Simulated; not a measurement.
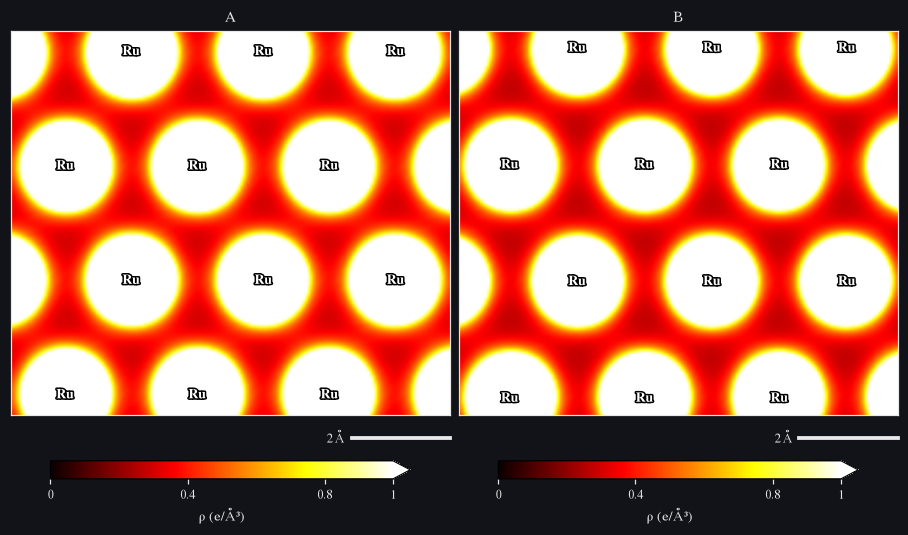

Ru. The valence electron density of two cells that differ in size, on the (001) plane of each (indices in the axes of the calculation cell), at one length scale and on one colour scale: B has 14.6 Å³ an atom and A 13.8.

These are results of Kohn-Sham DFT of a periodic cell, PBE, built-in PAW, not measurements.

The larger cell:

```
Ru
1.0
     0.00000    1.94020    1.94020
     1.94020    0.00000    1.94020
     1.94020    1.94020    0.00000
Ru
1
Direct
  0.00000 0.00000 0.00000
```

The smaller cell: a = 2.690 Å, b = 2.690 Å, c = 2.690 Å, α = 60.00°, β = 60.00°, γ = 60.00°.

Question: What changes from the larger cell to the smaller?

Answer: From the larger cell to the smaller, the shortest Ru–Ru contact goes from 2.74 to 2.69 Å, and the density at its midpoint from 0.35 to 0.39 e/Å³; the pressure goes from −15 to 1.3 GPa.

Time and hardware: of two timed runs behind this (PBE single point), the shorter took 1.1 s of wall time and the longer 1.2 s, on one thread of Arm Neoverse V2. The hosts were shared with other jobs. The program was a development build.
